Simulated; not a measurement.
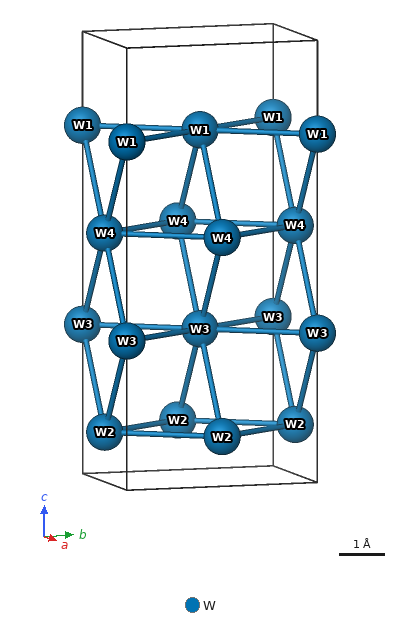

The structure (ball-and-stick view of the cell 2 times as large as that of the calculation, set on its symmetry axes, seen slightly off an axis; atoms are numbered from 1 in the order of the input). An atom can appear more than once, as a periodic image. Near neighbours in the periodic cell (some may lie outside the picture): W has 6 W at 2.77 Å; W has 8 W at 2.77 Å.

## W: a changed input and its effect

System: W (4 atoms in the cell).
Method of run A: DFT LDA, scalar-relativistic, plane waves, PAW, no spin polarisation.

The structure derives from an entry of the Crystallography Open Database. Text and figures count atoms from 1; the logs count them from 0 in places.

### Input file, run A
```yaml
crystal:
  lattice:
    - [-1.5973, 1.5973, -1.5973]
    - [-1.5973, -1.5973, 1.5973]
    - [0.0, 7.0963067812, 7.0963067812]
  atoms:
    - { symbol: W, position: [0.0, 0.0, 0.7878112055] }
    - { symbol: W, position: [0.5, 0.5, 0.1125444579] }
    - { symbol: W, position: [0.0, 0.0, 0.3376333738] }
    - { symbol: W, position: [0.5, 0.5, 0.5627222897] }
basis:
  ecutwfc: 420
kpoints:
  mp_grid: { grid: [18, 18, 5] }
hamiltonian:
  xc: lda
scf:
  occupations: { method: gaussian, width: 0.15 }
output:
  forces: true
  stress: true
  eigenvalues: true
```

Launched with:
```bash
dft run input.yaml --threads 2 --pin off --max-ram 5120MiB --backend cpu --events-out ev --progress --plain --runs-dir out
```

Hardware: 2 threads of Intel Xeon (Granite Rapids), 192 GiB of memory available, shared host.

### Output, shortened to warnings, some set-up lines, iterations and results (run A)
```
Basis set: ecut = 420 eV, 1447 PW (Γ)
Symmetry: 8 space group operations
k-points: 273 of 1620
Initial density: superposition of atomic densities (neutral atoms: chi_scale 0, normalization atom), corrected by the library's trained network
[...]
SCF iter   1: F=—  HF=-40517.220726 eV  |F-HF|=—  |Δ(HF+E_count)|=         —  Δρ=6.02e-3  dr2=2.50e-2  ethr=1.77e-3  ⟨swp⟩=4.5  Hψ=35742  notcnv=0
SCF iter   2: F=—  HF=-40517.217069 eV  |F-HF|=—  |Δ(HF+E_count)|=   3.66e-3  Δρ=3.58e-3  dr2=8.56e-3  ethr=4.47e-5  ⟨swp⟩=1.0  Hψ=11468  notcnv=0
SCF iter   3: F=—  HF=-40517.215368 eV  |F-HF|=—  |Δ(HF+E_count)|=   1.70e-3  Δρ=3.82e-4  dr2=1.16e-4  ethr=1.53e-5  ⟨swp⟩=2.0  Hψ=12081  notcnv=0
SCF iter   4: F=—  HF=-40517.215358 eV  |F-HF|=—  |Δ(HF+E_count)|=   1.01e-5  Δρ=7.67e-5  dr2=1.18e-5  ethr=2.08e-7  ⟨swp⟩=2.5  Hψ=14699  notcnv=0
SCF iter   5: F=—  HF=-40517.215356 eV  |F-HF|=—  |Δ(HF+E_count)|=   1.71e-6  Δρ=2.55e-5  dr2=1.65e-6  ethr=2.10e-8  ⟨swp⟩=1.7  Hψ=10489  notcnv=0
SCF iter   6: F=—  HF=-40517.215356 eV  |F-HF|=—  |Δ(HF+E_count)|=   1.80e-7  Δρ=4.85e-6  dr2=1.94e-7  ethr=2.94e-9  ⟨swp⟩=2.0  Hψ=10256  notcnv=0
SCF iter   7: F=-40517.215356 eV  HF=-40517.215356 eV  |F-HF|=2.81e-9  |Δ(HF+E_count)|=   1.94e-8  Δρ=1.09e-6  dr2=3.23e-9  ethr=1.79e-10  ⟨swp⟩=7.1  Hψ=32598  notcnv=0
SCF 1 converged in 7 iterations: F = -40517.215356 eV  dr2 = 3.23e-9
SCF converged after 7 iterations
Free energy (F): -40517.215356 eV
Harris-Foulkes:  -40517.215356 eV  (|F-HF|=2.81e-9)
Internal energy: -40517.185056 eV  (E = F + TS)
E sigma→0 (E₀):  -40517.200206 eV
Entropy (-TS):   -0.030300 eV (-7.575 meV/atom)
Fermi energy:    18.981661 eV
--- Per-component energies (eV) ---
  E_band       = -520.781292
  E_kinetic    = 1787.533343
  E_local      = -3400.048527  (includes V_loc(G=0)·N_el)
  E_nonlocal   = 25.664123
  E_hartree    = 1266.655568
  E_xc         = -1053.819364
  E_vxc        = -947.651099  (∫ρ·V_xc dr)
  E_paw        = -33237.561798  (= ΣΔE_a)
  E_vpaw       = -519.587330  (= ΣTr[D̂ρ^β])
  E_aug_tail   = -0.000265  (compensation charges beyond the density's cutoff)
  E_ewald      = -5906.740748
  E_core_change = 1.132612  (= ΣΔE_core)
  E_smearing   = -0.030300  (= −TS)
  E_closure    = -0.000000  (closes the sum)
  Σ components = -40517.215356   (vs F -40517.215356, Δ=0.00e0)
--- Forces (eV/Å), atoms counted from 1 ---
  atom   1  W      0.00000000     0.44003157     0.44003157
  atom   2  W      0.00000000    -0.44003157    -0.44003157
  atom   3  W      0.00000000    -0.28401572    -0.28401572
  atom   4  W      0.00000000     0.28401572     0.28401572
  max |Σ_I F_I| component: 0.00e0 eV/Å
--- Stress (GPa, compression-positive) ---
      -23.648225       0.000000       0.000000
        0.000000     -25.808047      -2.957172
        0.000000      -2.957172     -25.808047
  P = ⅓ Tr σ = -25.0881 GPa (-250.881 kbar)
```

For run B the input was changed thus:
```diff
-  ecutwfc: 420
+  ecutwfc: "25.7 Ry"
+  hubbard: { sites: [{ species: W, l: d, u_eff: 2.0 }], double_counting: fll }
```

What does this change do to the results?

The total energies belong to different models, so their difference says nothing on which is more stable or more accurate. The pressure goes from −25.09 to −24.26 GPa. The largest force goes from 0.622 to 0.689 eV/Å. The SCF takes 9 iterations against 7. The plane waves at Γ go from 1447 to 1065. On the same kind of shared host run B took about 1.6 times as long. The two runs start from different initial densities, which also moves the count.

### Output, shortened to warnings, some set-up lines, iterations and results (run B)
```
Warning: basis.ecutwfc = 349.6663132609458 eV is below the records' recommended 420 eV, and the density's cutoff is lower with it unless basis.ecutrho_ratio is high enough to keep the records' density cutoff: compare with a run at a higher cutoff
Basis set: ecut = 349.6663132609458 eV, 1065 PW (Γ)
Symmetry: 8 space group operations
k-points: 273 of 1620
Initial density: superposition of atomic densities (chi_scale 0.1, normalization cell)
[...]
SCF iter   1: F=—  HF=-40508.103935 eV  |F-HF|=—  |Δ(HF+E_count)|=         —  Δρ=6.35e-2  dr2=5.89e0  ethr=3.10e-3  ⟨swp⟩=4.6  Hψ=35767  notcnv=0
SCF iter   2: F=—  HF=-40507.668917 eV  |F-HF|=—  |Δ(HF+E_count)|=   4.35e-1  Δρ=3.71e-2  dr2=2.05e0  ethr=3.10e-3  ⟨swp⟩=2.4  Hψ=15168  notcnv=0  defer=261
SCF iter   3: F=—  HF=-40507.450046 eV  |F-HF|=—  |Δ(HF+E_count)|=   2.19e-1  Δρ=5.68e-3  dr2=1.08e-1  ethr=3.10e-3  ⟨swp⟩=2.3  Hψ=13862  notcnv=0  defer=260
SCF iter   4: F=—  HF=-40507.434503 eV  |F-HF|=—  |Δ(HF+E_count)|=   1.55e-2  Δρ=1.53e-3  dr2=1.20e-2  ethr=1.93e-4  ⟨swp⟩=2.1  Hψ=12691  notcnv=0  defer=231
SCF iter   5: F=—  HF=-40507.433186 eV  |F-HF|=—  |Δ(HF+E_count)|=   1.32e-3  Δρ=5.61e-4  dr2=3.07e-4  ethr=2.14e-5  ⟨swp⟩=2.0  Hψ=11253  notcnv=0  defer=231
SCF iter   6: F=—  HF=-40507.433140 eV  |F-HF|=—  |Δ(HF+E_count)|=   4.53e-5  Δρ=1.89e-4  dr2=1.68e-4  ethr=5.49e-7  ⟨swp⟩=2.0  Hψ=12166  notcnv=0  defer=231
SCF iter   7: F=—  HF=-40507.433132 eV  |F-HF|=—  |Δ(HF+E_count)|=   7.93e-6  Δρ=5.50e-5  dr2=8.87e-6  ethr=3.00e-7  ⟨swp⟩=1.8  Hψ=9843  notcnv=0  defer=231
SCF iter   8: F=—  HF=-40507.433131 eV  |F-HF|=—  |Δ(HF+E_count)|=   1.22e-6  Δρ=1.06e-5  dr2=2.77e-7  ethr=1.58e-8  ⟨swp⟩=1.5  Hψ=9313  notcnv=0  defer=231
SCF iter   9: F=-40507.433131 eV  HF=-40507.433131 eV  |F-HF|=6.61e-9  |Δ(HF+E_count)|=   1.88e-8  Δρ=1.72e-6  dr2=7.73e-9  ethr=1.79e-10  ⟨swp⟩=8.7  Hψ=36234  notcnv=0
SCF 1 converged in 9 iterations: F = -40507.433131 eV  dr2 = 7.73e-9
SCF converged after 9 iterations
Free energy (F): -40507.433131 eV
Harris-Foulkes:  -40507.433131 eV  (|F-HF|=6.61e-9)
Internal energy: -40507.404483 eV  (E = F + TS)
E sigma→0 (E₀):  -40507.418807 eV
Entropy (-TS):   -0.028648 eV (-7.162 meV/atom)
Fermi energy:    18.957662 eV
--- Per-component energies (eV) ---
  E_band       = -520.683827
  E_kinetic    = 1787.931927
  E_local      = -3400.565209  (includes V_loc(G=0)·N_el)
  E_nonlocal   = 25.404943
  E_hartree    = 1267.162907
  E_xc         = -1053.957892
  E_vxc        = -947.827570  (∫ρ·V_xc dr)
  E_hubbard    = 9.723010  (on-site DFT+U / exact-exchange correction)
  E_vhub       = -0.453152  (the Hubbard potential's part of the band-sum identity)
  E_paw        = -33237.495274  (= ΣΔE_a)
  E_vpaw       = -519.501640  (= ΣTr[D̂ρ^β])
  E_aug_tail   = -0.000760  (compensation charges beyond the density's cutoff)
  E_ewald      = -5906.740748
  E_core_change = 1.132612  (= ΣΔE_core)
  E_smearing   = -0.028648  (= −TS)
  E_closure    = 0.000000  (closes the sum)
  Σ components = -40507.433131   (vs F -40507.433131, Δ=0.00e0)
--- Forces (eV/Å), atoms counted from 1 ---
  atom   1  W      0.00000000     0.48734964     0.48734964
  atom   2  W      0.00000000    -0.48734964    -0.48734964
  atom   3  W      0.00000000    -0.26984681    -0.26984681
  atom   4  W      0.00000000     0.26984681     0.26984681
  max |Σ_I F_I| component: 1.11e-16 eV/Å
--- Stress (GPa, compression-positive) ---
      -22.724407       0.000000       0.000000
        0.000000     -25.024562      -3.114973
        0.000000      -3.114973     -25.024562
  P = ⅓ Tr σ = -24.2578 GPa (-242.578 kbar)
Occupation matrices written to [file]
```

### The two runs side by side

```csv
quantity,run A,run B
outcome,converged,converged
free energy per atom (eV),−10129.3038,−10126.8583
"energy per atom, smearing taken to zero (eV)",−10129.3001,−10126.8547
gap on the mesh (eV),0.00,0.00
pressure (GPa),−25.09,−24.26
largest force (eV/Å),0.622,0.689
SCF iterations,7,9
irreducible k-points,273,273
plane waves at Γ,1447,1065
wall time (shared host),7.1 s,11 s
```

For both runs: Spin–orbit coupling is left out, which matters for W. For run A: The cell is under a tension of 25 GPa at this level, so it is not at its volume of zero pressure. For run B: These settings are looser than, or depart from, a standard set-up, so the numbers are not reference values for this system. Warnings: the cutoff is below the recommended one.
